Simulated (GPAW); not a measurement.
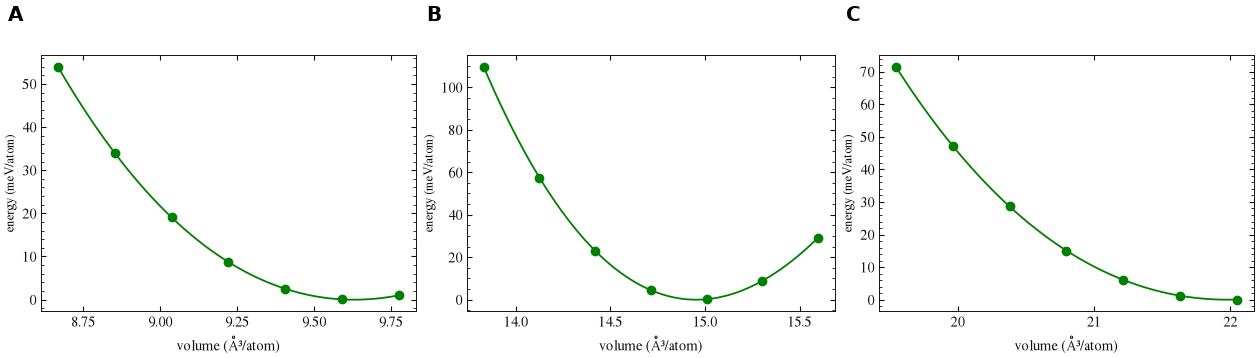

Each panel shows the energy against volume for one of these solids: BaO, Fm-3m (No. 225); MgO, Fm-3m (No. 225); Re, P6_3/mmc (No. 194).

Calculation (GPAW 26.7.0): PAW DFT in plane waves, on a grid or in atomic orbitals, no spin polarisation; energies at scaled volumes of the given cell, shape and fractions fixed, counted from the fit's minimum, third-order Birch-Murnaghan fit. Level: PBE.

### Match the panels to the solids.

A is MgO (energy from 0.08 meV/atom to 53.90 meV/atom, V0 9.63 Å³/atom, B0 150 GPa); B is Re (energy from 0 meV/atom to 110 meV/atom, V0 14.95 Å³/atom, B0 363 GPa); C is BaO (energy from 0.04 meV/atom to 71.41 meV/atom, V0 21.98 Å³/atom, B0 68.5 GPa).

For BaO, limits of the calculation: the fit and the printed pressures may not fully agree, or the minimum may lie near the end of the range.

For Re, limits of the calculation: coarse k mesh; the atomic fractions, and in a volume scan the shape, are frozen while scaling, which makes layered, chain and framework solids too stiff.

Time and hardware: 3 timed runs behind this (PBE equation of state; inputs of 2 atoms) took 64 s to 2.6 min of wall time each, on one thread of various Arm Neoverse and Intel Xeon processors. The hosts were shared with other jobs.
